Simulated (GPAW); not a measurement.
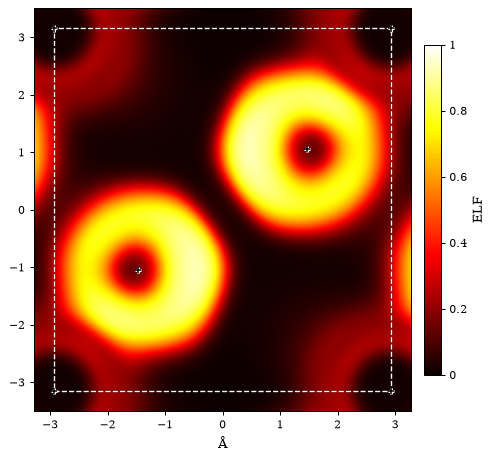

The electron localisation function on a plane through atoms (crosses mark nuclei in the plane).

Method: Kohn-Sham DFT of a periodic cell, PBE, GPAW PAW data sets (gpaw-data 1.2.1) in GPAW.

Candidates:
A. SiC, a = 4.36 Å, b = 4.36 Å, c = 4.36 Å, α = 90.00°, β = 90.00°, γ = 90.00°. Space group F-43m; computed pressure about 5 GPa in this cell.
B. SnS2, a = 3.64 Å, b = 3.64 Å, c = 5.87 Å, α = 90.00°, β = 90.00°, γ = 120.00°. Space group P-3m1; computed pressure about 4 GPa in this cell.
C. Si2Mo, a = 3.20 Å, b = 3.20 Å, c = 7.86 Å, α = 90.00°, β = 90.00°, γ = 90.00°. Space group I4/mmm; computed pressure about 3 GPa in this cell.

Q: Which candidate gave the map?

A: Candidate B: SnS2 on the (110) plane of the conventional cell, which holds Sn and S. Sn–S (2.56 Å): the ELF peaks at about 0.85 in the valence shell of S, 0.9 Å from its nucleus, and is about 0.55 at the midpoint.

Cost: 3 timed runs behind this (PBE single point; inputs of 2 to 3 atoms) needed 14 s to 2.8 min of wall time each, on one thread of Arm Neoverse V1 or Intel Xeon 6975P-C (Granite Rapids). The hosts were shared with other jobs.
